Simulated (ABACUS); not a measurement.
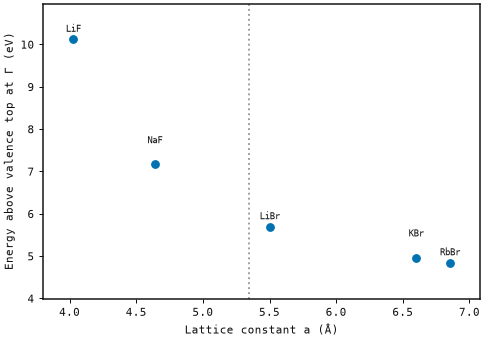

Lowest conduction level at Γ, counted from the valence-band top at Γ, for six rocksalt crystals against the lattice constant, each in its database cell. All by ABACUS with r2SCAN, without spin-orbit coupling, no moments; potentials: SG15 ONCV 1.2 PBE.

| compound | a (Å) | k mesh | Γ (eV) |
| --- | --- | --- | --- |
| LiF | 4.028 | 7×7×7 | 10.12 |
| NaF | 4.640 | 6×6×6 | 7.16 |
| LiBr | 5.501 | 5×5×5 | 5.69 |
| KBr | 6.600 | 4×4×4 | 4.96 |
| RbBr | 6.854 | 4×4×4 | 4.84 |

> KF (a = 5.344 Å, dotted line) is left out. Estimate its value at Γ.

A straight line through the other values at Γ gives 6.86 eV. The run gives 6.81 eV at Γ, so the line is within 0.05 eV, though it misses the compounds that it was fitted to by up to 1.09 eV.

> Does the value at Γ follow the lattice constant?

Loosely: it tends to fall by about 1.7 eV per Å (correlation −0.92). More than one element changes from compound to compound, so size isn't the only cause. The lowest value is 4.84 eV (RbBr) and the highest 10.12 eV (LiF).

The potentials were made for another functional. LDA, GGA and most meta-GGA functionals understate gaps. LiBr, KBr and RbBr: spin-orbit coupling is left out, which matters for Br. The cells aren't all at rest for this functional, so they lie at different pressures.

Cost: 6 timed runs behind this (r2SCAN band structure; inputs of 2 atoms) took 7.6 to 26 s of wall time each (median 15 s), on 4 MPI ranks of various Intel Xeon processors. Launch command of the longest: `OMP_NUM_THREADS=1 mpirun -np 4 abacus > log`. The hosts were shared, so the times are rough.
